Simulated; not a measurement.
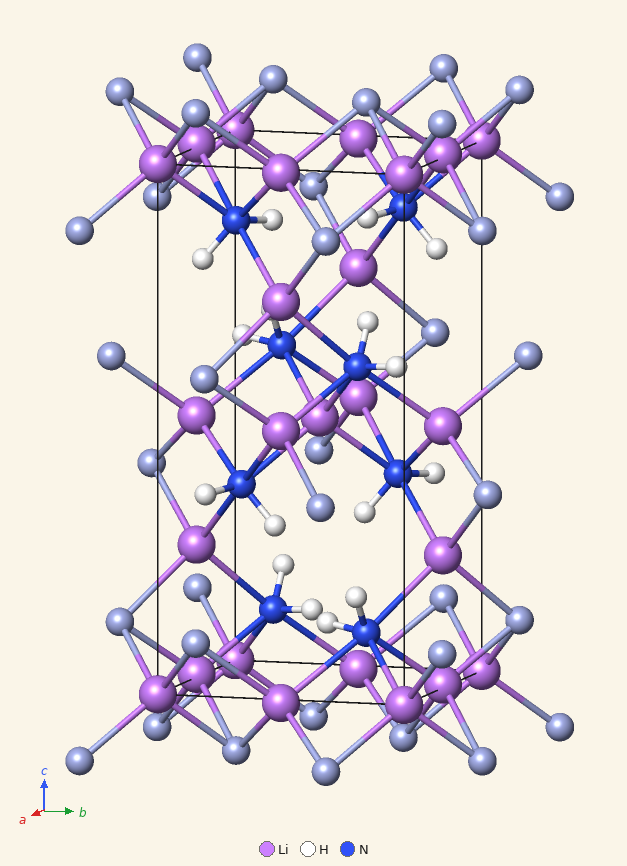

Drawn in the ball-and-stick manner and seen slightly off an axis. The frame is the conventional unit cell; atoms at its boundary are shown with their periodic copies. Atoms just outside the outline that bond to atoms inside are added, in fainter colours.

LiH2N, space group I-4 (No. 82), a = 4.942 Å, b = 4.942 Å, c = 10.246 Å, α = 90.00°, β = 90.00°, γ = 90.00°. Origin of the cell: a structure listed in the Materials Project. Earlier steps of the study may have refined or changed the cell and positions. The program was used for an electronic-structure calculation on it.

This one geometry was computed with an electronic-structure code (DFT, plane waves, PAW) at four levels of theory: PBE0, PBE, r2SCAN and HSE06. It was relaxed beforehand with r2SCAN.

Q: Which level gives the highest pressure at this volume, and what does that say about its equilibrium volume?

A: Highest: PBE (2.3 GPa), which points to the largest equilibrium volume. Lowest, with the smallest volume: PBE0 (0.0 GPa), r2SCAN (0.0 GPa) and HSE06 (0.0 GPa). Levels within 0.5 GPa of each other can't be told apart.

Q: How does the band gap change with the level of theory?

A: PBE: a gap of 3.40 eV, indirect; r2SCAN: a gap of 3.88 eV, indirect; HSE06: a gap of 4.88 eV, indirect; PBE0: a gap of 5.62 eV, indirect.

Q: Collect the results in a table.

A:
| level | cutoff (eV) | k-mesh of the run's cell | gap (eV) | pressure (GPa) |
| --- | --- | --- | --- | --- |
| PBE0 | 420 | 4×4×4 | 5.62 | 0.0 |
| PBE | 420 | 8×8×8 | 3.40 | 2.3 |
| r2SCAN | 500 | 8×8×8 | 3.88 | 0.0 |
| HSE06 | 420 | 4×4×4 | 4.88 | 0.0 |

Gaps are taken on the k-mesh, the band path or extra points of each run.

Wall times with 16 atoms in the input: PBE band structure, 5.1 s; r2SCAN single point, 8.8 s; PBE0 single point, 53 s; HSE06 single point, 54 s. They ran on one NVIDIA H100 GPU, with 2 threads of AMD EPYC 7R13 (Zen 3). Each time covers all that its run computed. The hosts were shared, so the times are rough. The program was a development build.
